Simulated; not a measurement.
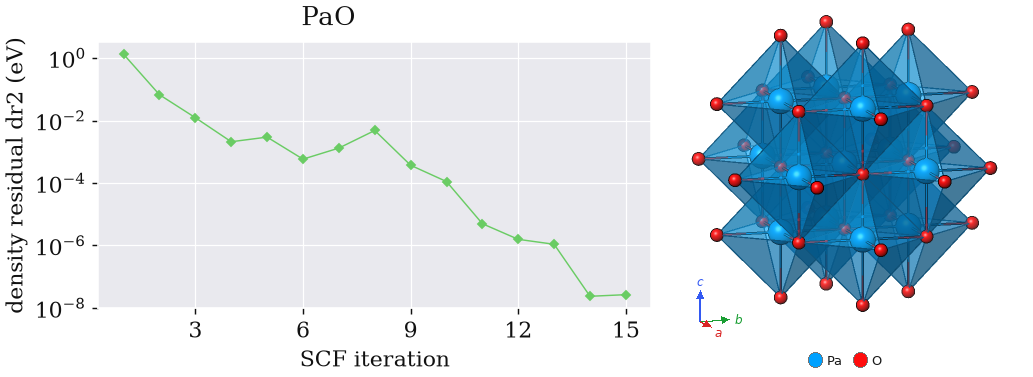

Beside the plot: the structure in its conventional cell.

The plot shows the SCF iterations of a calculation: density residual dr2.

System: PaO (Fm-3m, 2 atoms in the cell).
Method: DFT, r2SCAN, PAW with the program's default frozen-core files, scalar-relativistic; cutoff 500 eV, 11×11×11 k-mesh, Fermi–Dirac smearing of 0.01 eV.

### How did this run end?

It converged, after 15 iterations. The residual falls unevenly and jumps up by a factor of two or more twice on the way down.

### Read the residual at the first and at the last step drawn.

It starts near 1 and ends near 3 × 10⁻⁸ eV.

Run time: the run behind this (2 atoms in its input) took 21 s on one thread (processor not recorded). The program was a development build.
